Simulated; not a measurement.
Band-structure calculation of Zn₃CdS₄ (part 1 of 2)

- system: Zn₃CdS₄ (8 atoms in the cell)
- method: DFT, PBE0, plane waves, PAW, no spin polarisation

The structure derives from a Materials Project entry. The geometry comes from this level: r2SCAN. Figures and captions count atoms from 1; the log counts them from 0 in places.

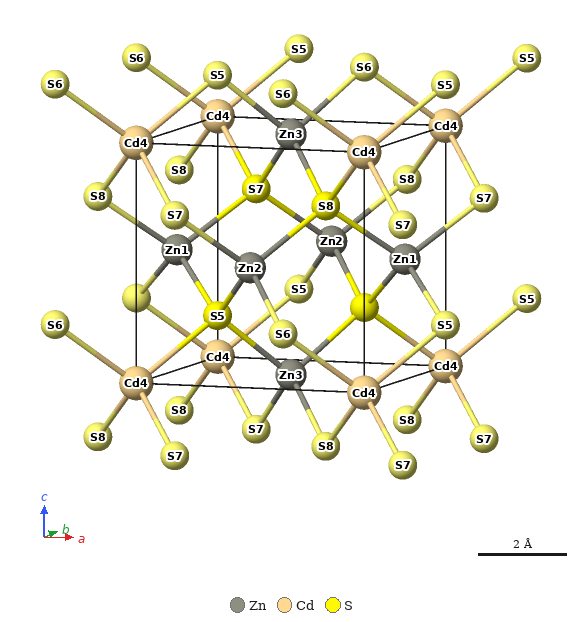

The structure as given in the input (ball-and-stick view of the cell of the calculation, seen slightly off an axis; neighbours outside the cell are drawn fainter; atoms are numbered from 1 in the order of the input). An atom can appear more than once, as a periodic image. Near neighbours in the periodic cell (some may lie outside the picture): Zn has 4 S at 2.35 Å; Cd has 4 S at 2.51 Å; S has 1 Cd at 2.51 Å and 3 Zn at 2.35 Å.

Input:
```yaml
crystal:
  lattice:
    - [5.5109539527, 0.0, 0.0]
    - [0.0, 5.5109539527, 0.0]
    - [0.0, 0.0, 5.5109539527]
  atoms:
    - { symbol: Zn, position: [0.0, 0.5, 0.5] }
    - { symbol: Zn, position: [0.5, 0.0, 0.5] }
    - { symbol: Zn, position: [0.5, 0.5, 0.0] }
    - { symbol: Cd, position: [0.0, 0.0, 0.0] }
    - { symbol: S, position: [0.262558451, 0.262558451, 0.262558451] }
    - { symbol: S, position: [0.737441549, 0.737441549, 0.262558451] }
    - { symbol: S, position: [0.262558451, 0.737441549, 0.737441549] }
    - { symbol: S, position: [0.737441549, 0.262558451, 0.737441549] }
kpoints:
  mp_grid: { grid: [4, 4, 4] }
  band_path:
    path: [[0.0, 0.0, 0.0], [0.0, 0.5, 0.0], [0.5, 0.5, 0.0], [0.5, 0.5, 0.5]]
    npoints: 1
hamiltonian:
  xc: pbe0
scf:
  occupations: { method: fixed }
  n_extra_bands: 6
output:
  forces: true
  stress: true
  eigenvalues: true
```

Machine: 4 threads of Arm Neoverse V2, 24 GiB of memory available, shared host.

Command:
```bash
dft run input.yaml --threads 4 --pin off --max-ram 5529MiB --backend cpu --events-out ev --progress --plain --runs-dir out
```

What the program printed:
```
Warning: output.stress: scf.convergence.dr2_threshold = 1e-7 eV (the SCF's general default) is looser than the 8e-10 eV advised for a printed stress (1e-10 eV for each atom of the cell: 8). What an SCF threshold leaves in a stress goes as its square root, and in the free energy as the threshold itself, and one threshold admits the most on a small cell: of the crystals measured, under no hybrid functional and no lock of the moments, on runs that ended without the residual-converged pass, on stresses that held no estimate of that error, the worst erred by over 100 MPa in a component at 1e-7 eV an atom and by under 5 at 1e-10. Set scf.convergence.dr2_threshold to 8e-10 eV or tighter. The threshold is an SCF's pass mark: one that does not reach it within its budget of iterations ends unconverged, or closes short of it on a stop that the run arms, and scf.convergence.dr2_threshold's page says what that costs each kind of run
Warning: output.stress: scf.exx.energy_threshold = 1e-6 eV is looser than the 8e-8 eV advised for a stress under a hybrid functional (1e-8 eV for each atom of the cell: 8). Every SCF of the exchange loop can meet its threshold on dr2 while the loop round them stops early: no threshold on dr2 bounds what that leaves in the stress. Set scf.exx.energy_threshold to 8e-8 eV or tighter. The threshold is the loop's pass mark: a loop that does not reach it within its budget of cycles ends unconverged, and scf.exx.energy_threshold's page has the law
scf.n_extra_bands = 6 over 40 filled bands (N_el = 80.0): the run solves 46 bands
Engine: dft, aarch64-unknown-linux-gnu
Pseudopotentials: kind: paw
Pseudopotential: Zn, paw, valence charge 12, recommended cutoff 420 eV (normal), Zn.paw
Pseudopotential: Cd, paw, valence charge 20, recommended cutoff 420 eV (normal), Cd.paw
Pseudopotential: S, paw, valence charge 6, recommended cutoff 420 eV (normal), S.paw
Functional definition: PBE0
  parameter a = 0.25
  parameter kappa = 0.804
  parameter beta = 0.06672455060314922
  exchange = (1 - a)*pbe_x(kappa = kappa, mu = beta*pi^2/3) + a*exact_x
  correlation = pbe_c(beta = beta)
davidson cushion auto → on  (no smearing: the cushion is to keep the highest requested band from converging to the state above it; pin scf.eigensolver.cushion to override)
Crystal: 8 atoms, lattice volume = 167.371 Å³
Basis set: ecut = 420 eV, 3239 PW (Γ), exchange–correlation on 80×80×80 points (8 copies of the dense FFT grid, shifted against one another)
Bands: 46, of which v1, the nominal top of the filled ones, is band 40 counted from 1 (39 counted from 0)
Symmetry: 24 space group operations
Space group: P-43m (ITA 215), of the structure as read, at distance tolerance 5.5e-5 Å
k-points: 10 of 64 (time reversal used)
Non-local potential: Zn, projectors of the file, l = 0: 2, l = 1: 2, l = 2: 3, l = 3: 1
Non-local potential: Cd, projectors of the file, l = 0: 3, l = 1: 2, l = 2: 2, l = 3: 1
Non-local potential: S, projectors of the file, l = 0: 2, l = 1: 2, l = 2: 2
PAW form: soft (Blöchl's): semilocal exchange-correlation on the pseudo side does not see the compensation charge
PAW frozen core: Zn, regenerated for the run's functional, and the local potential with it (the file was generated under x = pbe(κ = 0.804, μ = 0.2195149727645171), c = pbe(β = 0.06672455060314922))
PAW frozen core: Cd, regenerated for the run's functional, and the local potential with it (the file was generated under x = pbe(κ = 0.804, μ = 0.2195149727645171), c = pbe(β = 0.06672455060314922))
PAW frozen core: S, regenerated for the run's functional, and the local potential with it (the file was generated under x = pbe(κ = 0.804, μ = 0.2195149727645171), c = pbe(β = 0.06672455060314922))
PAW one-centre angular grid: Zn, 590 points (default); XC on 64 Gauss nodes
PAW one-centre angular grid: Cd, 590 points (default); XC on 64 Gauss nodes
PAW one-centre angular grid: S, 110 points (default); XC on 64 Gauss nodes
Initial density: superposition of atomic densities (neutral atoms: chi_scale 0, normalization atom), corrected by the library's trained network
Initial wavefunctions: pseudopotential atomic-orbital guess
Functional: x = pbe(κ = 0.804, μ = 0.2195149727645171), c = pbe(β = 0.06672455060314922), warm-up for x = 0.75 pbe(κ = 0.804, μ = 0.2195149727645171) + 0.25 exact, c = pbe(β = 0.06672455060314922)
SCF iter   1: F=—  HF=-21825.872428 eV  |F-HF|=—  |Δ(HF+E_count)|=         —  Δρ=1.49e-3  dr2=3.33e-3  ethr=1.77e-3  ⟨swp⟩=9.9  Hψ=2306  notcnv=0
preconditioner: auto → none  [insulator: Δε(μ)=1.775 eV  Ē_g=10.318 eV  n_scr=32 (ndim 8)  ℏωp=24.4 eV  f_vac=0.051]
SCF iter   2: F=—  HF=-21825.876979 eV  |F-HF|=—  |Δ(HF+E_count)|=   4.55e-3  Δρ=1.06e-3  dr2=1.08e-3  ethr=4.16e-6  ⟨swp⟩=5.3  Hψ=1898  notcnv=0  defer=1
iter 3 solved again at ethr=6.08e-8 eV; its pass at ethr=1.35e-6 eV (dr2=4.86e-5 eV) is discarded
SCF iter   3: F=-21825.876663 eV  HF=-21825.876574 eV  |F-HF|=8.94e-5  |Δ(HF+E_count)|=   4.05e-4  Δρ=1.98e-4  dr2=4.89e-5  ethr=6.08e-8  ⟨swp⟩=2.7  Hψ=2467  notcnv=0
SCF 1 stopped early in 3 iterations: F = -21825.876663 eV  dr2 = 4.89e-5
  greatest PAW one-centre occupation: 1.000 electrons in one spin orbital (limit 2), on the Cd atom at site 3 (counted from 0), in its partial waves of l = 0
Initial density: handed on by an earlier stage of this run
Initial wavefunctions: those handed on with the density
Functional: x = 0.75 pbe(κ = 0.804, μ = 0.2195149727645171) + 0.25 exact, c = pbe(β = 0.06672455060314922)
Frozen-core exchange: fock
SCF iter   1: F=—  HF=-21832.655091 eV  |F-HF|=—  |Δ(HF+E_count)|=         —  Δρ=1.72e-2  dr2=2.62e-1  ethr=6.12e-7  ⟨swp⟩=7.8  Hψ=2997  notcnv=0
preconditioner: auto → none  [insulator: Δε(μ)=3.524 eV  Ē_g=13.449 eV  n_scr=32 (ndim 8)  ℏωp=24.4 eV  f_vac=0.049]
SCF iter   2: F=—  HF=-21832.582159 eV  |F-HF|=—  |Δ(HF+E_count)|=   7.29e-2  Δρ=2.59e-3  dr2=1.99e-2  ethr=6.12e-7  ⟨swp⟩=6.0  Hψ=2244  notcnv=0
SCF iter   3: F=—  HF=-21832.617015 eV  |F-HF|=—  |Δ(HF+E_count)|=   3.49e-2  Δρ=4.17e-3  dr2=1.55e-2  ethr=6.12e-7  ⟨swp⟩=5.2  Hψ=2053  notcnv=0
SCF iter   4: F=—  HF=-21832.615055 eV  |F-HF|=—  |Δ(HF+E_count)|=   1.96e-3  Δρ=1.70e-3  dr2=2.40e-3  ethr=6.12e-7  ⟨swp⟩=4.0  Hψ=1600  notcnv=0
SCF iter   5: F=—  HF=-21832.619072 eV  |F-HF|=—  |Δ(HF+E_count)|=   4.02e-3  Δρ=1.03e-3  dr2=9.20e-4  ethr=6.12e-7  ⟨swp⟩=4.1  Hψ=1549  notcnv=0
SCF iter   6: F=-21832.618665 eV  HF=-21832.618668 eV  |F-HF|=2.86e-6  |Δ(HF+E_count)|=   4.04e-4  Δρ=5.30e-5  dr2=1.21e-5  ethr=6.12e-7  ⟨swp⟩=4.0  Hψ=1458  notcnv=0
SCF 2 stopped early in 6 iterations: F = -21832.618665 eV  dr2 = 1.21e-5
  Residual-converged pass: ⟨swp⟩=4.1  Hψ=1534  notcnv=0  max |occ|·‖R‖ = 6.7e-6 eV (tolerance 6.7e-6 eV)  dr2=1.22e-5  dr2_onsite=4.32e-7  max |Δocc| = 0.0e0
  greatest PAW one-centre occupation: 1.001 electrons in one spin orbital (limit 2), on the Cd atom at site 3 (counted from 0), in its partial waves of l = 1
hybrid outer 1: dexx = +5.981e-2 eV, tail = 1.65e-4 eV
Frozen-core exchange: fock
SCF iter   1: F=—  HF=-21832.617008 eV  |F-HF|=—  |Δ(HF+E_count)|=         —  Δρ=6.74e-5  dr2=4.38e-6  ethr=1.03e-6  ⟨swp⟩=3.1  Hψ=1063  notcnv=0
preconditioner: auto → none  [insulator: Δε(μ)=3.593 eV  Ē_g=13.246 eV  n_scr=32 (ndim 8)  ℏωp=24.4 eV  f_vac=0.052]
SCF iter   2: F=—  HF=-21832.617012 eV  |F-HF|=—  |Δ(HF+E_count)|=   3.69e-6  Δρ=2.71e-5  dr2=9.58e-7  ethr=4.75e-9  ⟨swp⟩=4.3  Hψ=1733  notcnv=0
SCF iter   3: F=—  HF=-21832.617012 eV  |F-HF|=—  |Δ(HF+E_count)|=   1.40e-7  Δρ=1.11e-5  dr2=1.01e-7  ethr=8.84e-10  ⟨swp⟩=3.0  Hψ=1095  notcnv=0
SCF iter   4: F=—  HF=-21832.617012 eV  |F-HF|=—  |Δ(HF+E_count)|=   3.06e-7  Δρ=6.57e-6  dr2=4.33e-8  ethr=9.73e-11  ⟨swp⟩=5.1  Hψ=1684  notcnv=0
SCF iter   5: F=-21832.617012 eV  HF=-21832.617012 eV  |F-HF|=2.18e-10  |Δ(HF+E_count)|=   1.91e-8  Δρ=5.79e-7  dr2=1.06e-9  ethr=5.29e-11  ⟨swp⟩=4.0  Hψ=1327  notcnv=0
SCF 3 converged in 5 iterations: F = -21832.617012 eV  dr2 = 1.06e-9
  Residual-converged pass: ⟨swp⟩=3.0  Hψ=1248  notcnv=0  max |occ|·‖R‖ = 8.1e-7 eV (tolerance 8.9e-7 eV)  dr2=1.03e-9  dr2_onsite=2.05e-11  max |Δocc| = 0.0e0
hybrid outer 2: dexx = +3.618e-6 eV, tail = 8.65e-8 eV, Δε = 5.07e-3 eV (about 1.54e-4 eV left of the loop's levels), ΔF = 1.56e-3 eV/Å (tail 6.53e-4)
Frozen-core exchange: fock
SCF iter   1: F=—  HF=-21832.617012 eV  |F-HF|=—  |Δ(HF+E_count)|=         —  Δρ=3.09e-6  dr2=8.60e-9  ethr=5.41e-10  ⟨swp⟩=4.3  Hψ=1097  notcnv=0
preconditioner: auto → none  [insulator: Δε(μ)=3.594 eV  Ē_g=13.247 eV  n_scr=32 (ndim 8)  ℏωp=24.4 eV  f_vac=0.052]
SCF iter   2: F=-21832.617012 eV  HF=-21832.617012 eV  |F-HF|=3.97e-10  |Δ(HF+E_count)|=   3.32e-9  Δρ=1.02e-6  dr2=1.03e-9  ethr=1.03e-11  ⟨swp⟩=4.0  Hψ=1441  notcnv=0
SCF 4 converged in 2 iterations: F = -21832.617012 eV  dr2 = 1.03e-9
  Residual-converged pass: ⟨swp⟩=2.1  Hψ=952  notcnv=0  max |occ|·‖R‖ = 1.4e-6 eV (tolerance 1.5e-6 eV)  dr2=1.03e-9  dr2_onsite=3.44e-10  max |Δocc| = 0.0e0
```

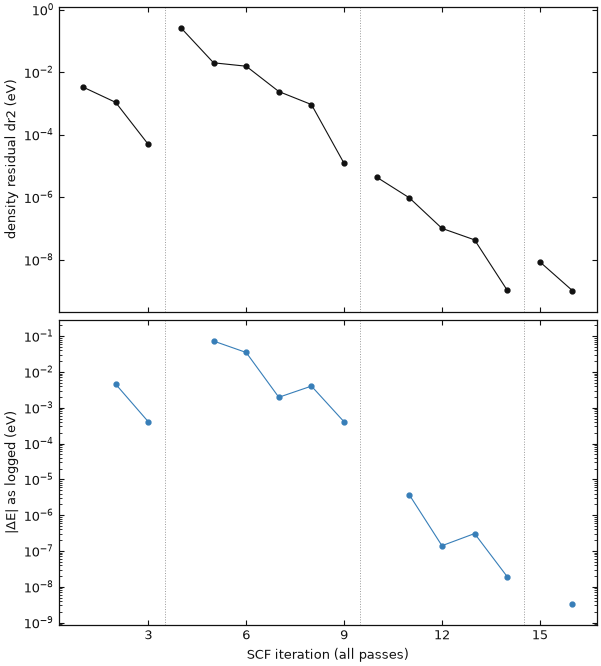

Convergence of the self-consistent field: density residual dr2 and size of the energy change against the SCF iteration. The run starts with a semilocal functional; after that each stretch between dotted lines is one SCF of the hybrid functional between two exact rebuilds of the exchange operator by the outer loop. Early passes are stopped at a loose threshold. The passes take 3, 6, 5 and 2 iterations.

```
hybrid outer 3: dexx = +1.742e-9 eV, tail = 2.77e-9 eV, Δε = 1.76e-4 eV (about 5.04e-5 eV left of the loop's levels), ΔF = 2.37e-5 eV/Å (tail 8.42e-5)
NSCF: frozen V_eff on 4 k-points
hybrid SCF converged: 3 outer / 13 inner (+3 warm-up), last move |dexx| = 1.74e-9 eV, tail = 2.77e-9 eV
Stability not checked: this state was not tested for a lower state beside it, because the functional holds exact exchange (a hybrid, or Hartree-Fock), whose exchange loop this test does not read (fock_operator; see scf.lower_state_search)
Free energy (F): -21832.617012 eV
Frozen-core exchange: fock
Harris-Foulkes:  -21832.617012 eV  (|F-HF|=3.97e-10)
Internal energy: -21832.617012 eV  (E = F + TS)
E sigma→0 (E₀):  -21832.617012 eV
Fermi energy:    5.089426 eV
--- Per-component energies (eV) ---
  E_band       = -684.309538
  E_kinetic    = 1326.380151
  E_local      = -10218.747722  (includes V_loc(G=0)·N_el)
  E_nonlocal   = 2005.167802
  E_hartree    = 4459.422223
  E_xc         = -750.150722
  E_vxc        = -560.914826  (∫ρ·V_xc dr)
  E_exx        = -292.446561  (= α·E_x^exact, valence–valence)
  E_paw        = -11922.798653  (= ΣΔE_a)
  E_vpaw       = -1570.143291  (= ΣTr[D̂ρ^β])
  E_aug_tail   = -0.001058  (compensation charges beyond the density's cutoff)
  E_ewald      = -6440.222841
  E_core_change = 0.780368  (= ΣΔE_core)
  E_smearing   = -0.000000  (= −TS)
  E_closure    = 0.000000  (closes the sum)
  Σ components = -21832.617012   (vs F -21832.617012, Δ=0.00e0)
```

Cost: the PBE0 single point behind this (8 atoms in its input) took 84 s of wall time on 4 threads of Arm Neoverse V2. The machine was shared with other jobs. The program was a development build.
